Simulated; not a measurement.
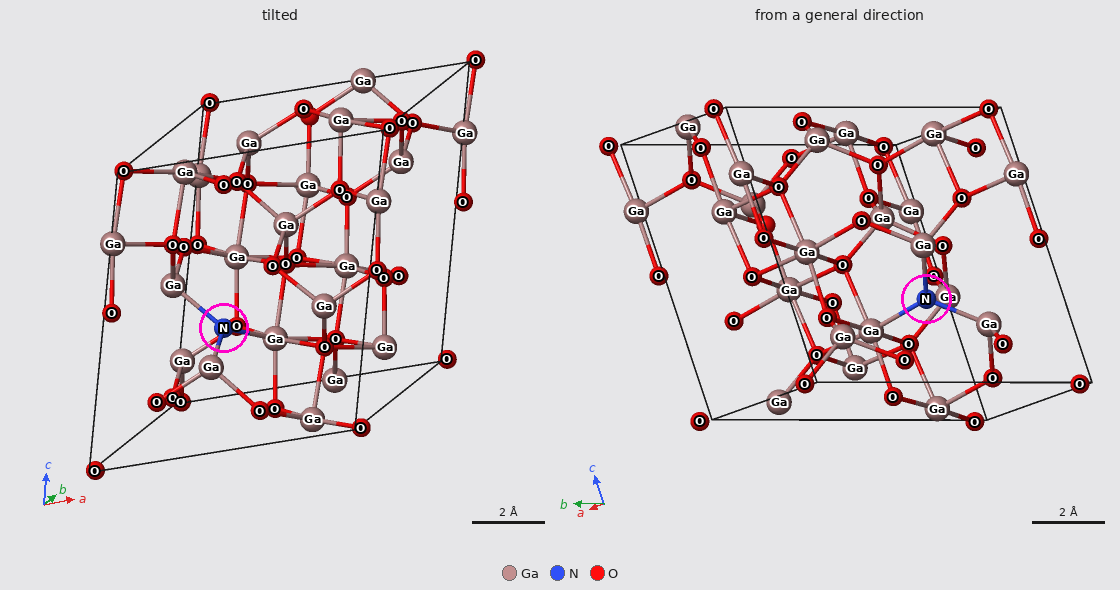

Ball-and-stick representation of a periodic structure, projected slightly off an axis and from a general direction. The parallelepiped is the supercell. The host is Ga$_{2}$O$_{3}$, in a cell of 40 sites, and the cell is neutral. A ring marks the defect's site.

> Spot the defect.

Nitrogen on an oxygen site (a substitutional impurity). It is bonded to three Ga in a distorted trigonal planar arrangement at about 1.9 Å.

Calculation details: DFT PBEsol, scalar-relativistic, plane waves, PAW; a kinetic-energy cutoff of 420 eV, a 2×2×2 k-point mesh, Gaussian smearing of 0.01 eV, collinear spins.

> Does the defect leave unpaired spin?

Yes, a net moment of 1.0 μB per cell in this solution.

The atoms were relaxed in the host's cell with DFT PBEsol, scalar-relativistic, plane waves, PAW.

The PBEsol relaxation behind this (40 atoms in its input) took 4.1 min of wall time on 4 threads of Arm Neoverse V1, with a peak memory of 2.2 GiB. The machine was shared with other jobs. The program was a development build.
